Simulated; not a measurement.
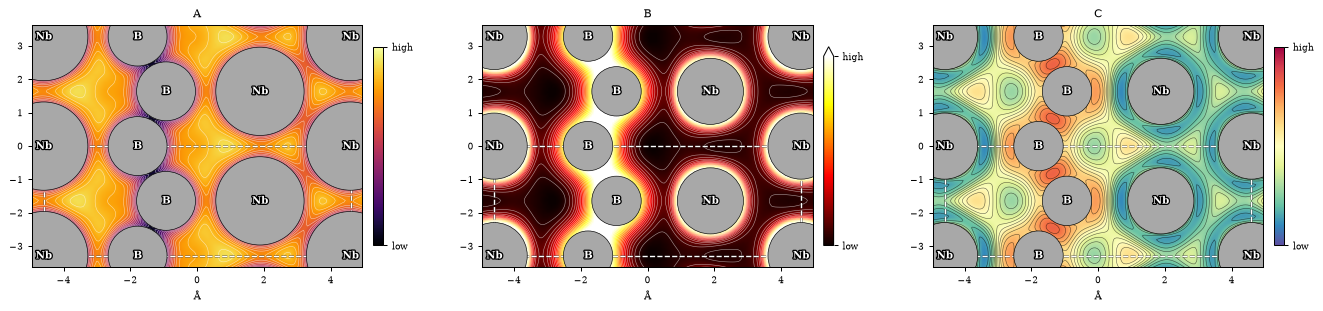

NbB: 3 fields on the (100) plane of the conventional cell, with unlabelled colour scales. Grey discs cover the atomic cores.

Space group Cmcm; changed on purpose from its base cell (strained, and its atoms moved where the space group lets them); not relaxed (largest force 0.8 eV/Å); computed pressure about −28 GPa in this cell.

Level of theory: DFT PBEsol, scalar-relativistic, plane waves, PAW.

Question: Match the panels to the quantities (electron localisation function, electrostatic potential energy of an electron and valence pseudo-density).

Answer: Panel A: electrostatic potential energy of an electron (low next to the atoms, rising into the space between them). Panel B: valence pseudo-density. Panel C: electron localisation function. From the grid: Nb–B (2.81 Å): ρ is about 0.23 e/Å³ halfway; the ELF peaks at about 0.75 in the valence shell of B, 0.8 Å from its nucleus, and is about 0.25 at the midpoint.

The PBEsol single point behind this (4 atoms in its input) took 25 s of wall time on one thread (processor not recorded). Launch command: `dft run input.yaml --threads 1 --pin off --max-ram 1331MiB --backend cpu --events-out ev --progress --plain --runs-dir out`. The program was a development build.
